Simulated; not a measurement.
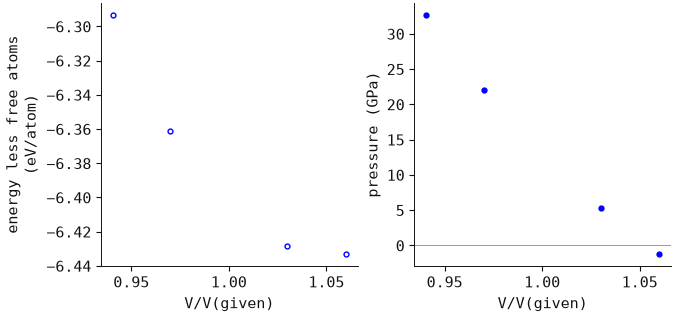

Plotted: energy less free atoms and pressure against V/V(given) for GaIr, space group Pm-3m (No. 221).

Cell as given: a = 3.004 Å, b = 3.004 Å, c = 3.004 Å, α = 90.00°, β = 90.00°, γ = 90.00°; 2 atoms.

Calculation: periodic Kohn-Sham DFT of a crystal at fixed atoms, scaled to the stated factor times the given cell; pressure positive in compression, energy less spherical unpolarised free atoms. Level: PBE.

- method: all-electron LAPW
- relativity: scalar
- k mesh: 12×12×12
- occupations: Fermi–Dirac
- smearing width: 0.05 eV
- basis error target: 0.25 (meV/atom)
- nucleus: Gaussian

V(given) is 13.55 Å³/atom.

The point at V/V(given) 1.000 is left out of the plot. What does the calculation give there?

```tsv
V/V(given)	energy less free atoms (eV/atom)	pressure (GPa)
1.000	-6.4054	12.9
```

Caveats: no spin-orbit coupling on heavy atoms.

Timing: 5 timed runs behind this (inputs of 2 atoms) took 24 to 37 s of wall time each (median 26 s), on one thread (processor not recorded). The program was a development build.
